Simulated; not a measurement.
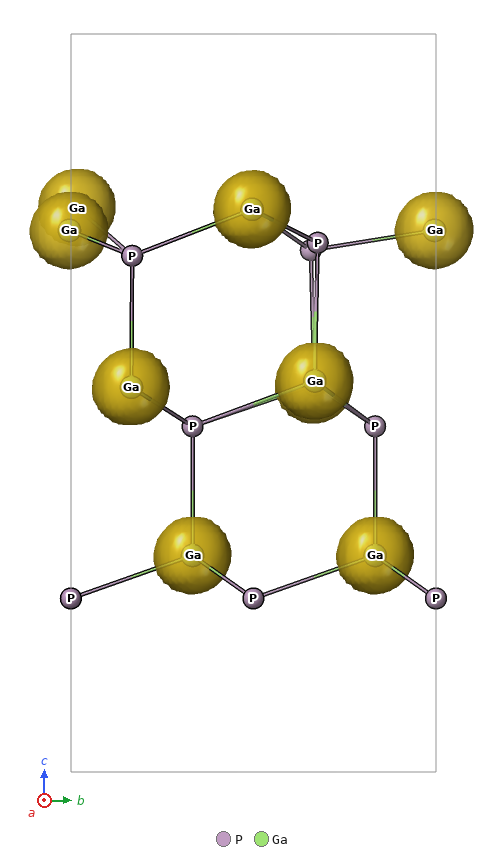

Figure. GaP (slab). Isosurface of the valence electron density at 1 e/Å³ (yellow), seen along the a axis. Sticks mark near contacts.

Not relaxed (largest force component 0.7 eV/Å).

Level of theory: DFT PBE, scalar-relativistic, plane waves, PAW.

Core electrons are frozen (PAW), and the valence fields are smoothed inside the atomic spheres.

Question: How is the density connected at this value?

Answer: At this value the density breaks into separate islands; it holds about 50 % of the electrons treated as valence (semicore included). It bridges none of the near contacts. It is pinched off along the sampled Ga–P (2.31 Å), Ga–P (2.36 Å), Ga–P (2.41 Å) and Ga–P (2.48 Å) contacts. On the grid the lowest density along these lines, outside the cores, is 0.57 e/Å³ (Ga–P, 2.31 Å), 0.54 e/Å³ (Ga–P, 2.36 Å), 0.5 e/Å³ (Ga–P, 2.41 Å) and 0.41 e/Å³ (Ga–P, 2.48 Å).

Run time: the PBE single point behind this (24 atoms in its input) took 11 s of wall time on 4 threads of Intel Xeon Platinum 8488C (Sapphire Rapids), with a peak memory of 3.2 GiB. The host was shared with other jobs. The program was a development build.
